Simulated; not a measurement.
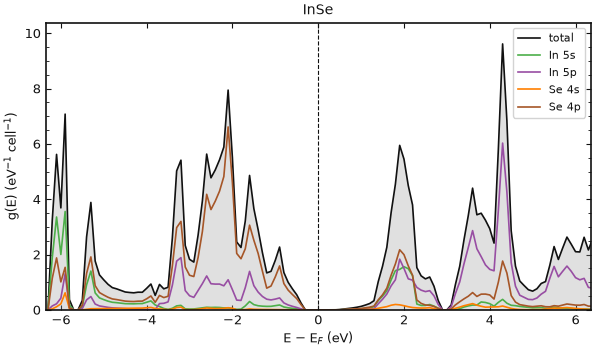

Density of states of InSe, space group R3m, 4 atoms in the cell, InSe type. Level of theory: DFT PBE, scalar-relativistic, plane waves, PAW, no spin polarisation, 10×10×10 k mesh, 420 eV cutoff, Gaussian smearing of 0.05 eV. Energies are counted from the Fermi level. The partial curves are projected on Löwdin-orthogonalised atomic shells.

There is a gap; over the k points computed it is 0.71 eV. By projected weight, the top eV of the valence band is Se 4p (70 %) and In 5p (20 %).

Time and hardware: the PBE single point behind this (4 atoms in its input) took 91 s of wall time on 4 threads of Arm Neoverse V2, with a peak memory of 1.4 GiB. The host was shared with other jobs. The program was a development build.
